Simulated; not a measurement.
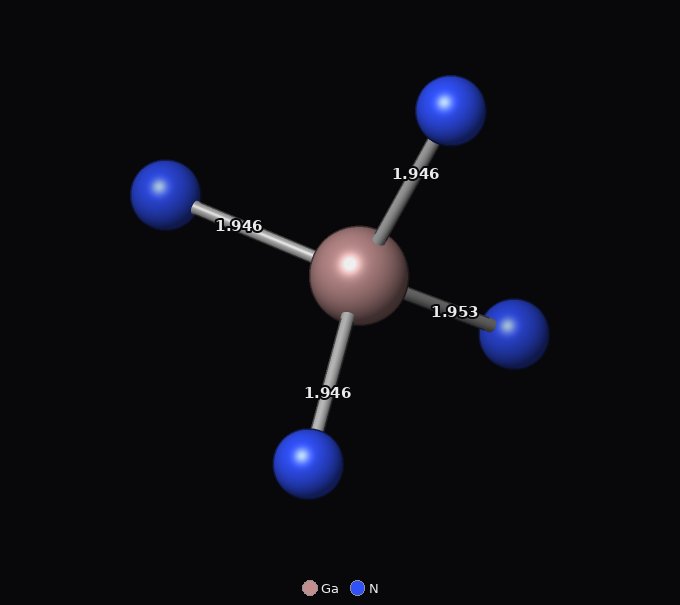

The surroundings of site Ga1 (at 0.667, 0.333, 0.499) in GaN (P6_3mc, No. 186), with bond lengths in Å.

Origin of the cell: the end point of a relaxation with the program, DFT r2SCAN, scalar-relativistic, plane waves, PAW.

```xyz
4
Lattice="3.1831 0.0000 0.0000 -1.5915 2.7566 0.0000 0.0000 0.0000 5.1836" Properties=species:S:1:pos:R:3 pbc="T T T"
Ga    1.5915    0.9189    2.5872
Ga    0.0000    1.8378    5.1790
N     1.5915    0.9189    4.5403
N     0.0000    1.8378    1.9485
```

Bond valence s = exp((R0 − d)/b), R0 fitted to published crystal structures with b = 0.37 Å; R0 in Å: Ga3+–N 1.897.

Question: Calculate the bond-valence sum of Ga1 from the bonds drawn.

Answer: 3 × 0.876 + 1 × 0.860 = 3.49 v.u., against a formal valence of 3: overbonded (bonds short for this ion) by 0.49.

Question: And over the whole structure?

Answer:
```
site              x, y, z  formal valence  bond-valence sum  difference
 Ga1  0.667, 0.333, 0.499              +3              3.59        0.59
  N1  0.667, 0.333, 0.876              −3              3.59        0.59
```

These sums include all anions within 5 Å. The global instability index (root mean square of the differences over all atoms) is 0.59 v.u.: above 0.2, which by the usual rule of thumb marks a strained structure, or a parameter that doesn't suit the bond.

Run time: a run of the r2SCAN cell relaxation behind this (4 atoms in its input) took 52 s of wall time on one thread of Intel Xeon Platinum 8375C (Ice Lake), with a peak memory of 0.57 GiB. Command: `dft run input.yaml --threads 1 --pin off --max-ram 2560MiB --backend cpu --events-out ev --progress --plain --runs-dir out`. The host was shared with other jobs. The program was a development build.
